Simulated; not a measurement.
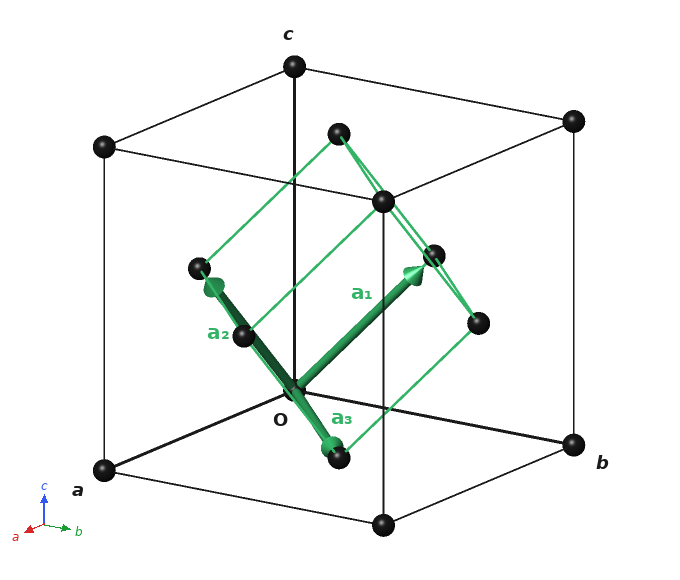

The conventional cell (thin) and a primitive cell (coloured, vectors a₁, a₂, a₃), with the lattice points alone. Crystal: InP, the geometry relaxed with DFT r2SCAN, scalar-relativistic, plane waves, PAW. Symmetry computed with spglib at a tolerance of 0.002 Å; standard conventional cell.

a = 5.907 Å, b = 5.907 Å, c = 5.907 Å, α = 90.00°, β = 90.00°, γ = 90.00°.

> What is the centring, and how are the primitive vectors built?

F, face-centred cubic, with lattice points at (0, 0, 0), (1/2, 1/2, 0), (1/2, 0, 1/2), (0, 1/2, 1/2). a₁ = 1/2 b + 1/2 c; a₂ = 1/2 a + 1/2 c; a₃ = 1/2 a + 1/2 b.

> Give the primitive cell's size and content.

Edges 4.177, 4.177, 4.177 Å; angles 60.00°, 60.00°, 60.00°; volume 51.53 Å³, 1/4 of the conventional cell; 2 of its 8 atoms.

Time and hardware: a run of the r2SCAN cell relaxation behind this (2 atoms in its input) needed 23 s on one thread of Arm Neoverse V2. The host was shared, and the program was a development build.
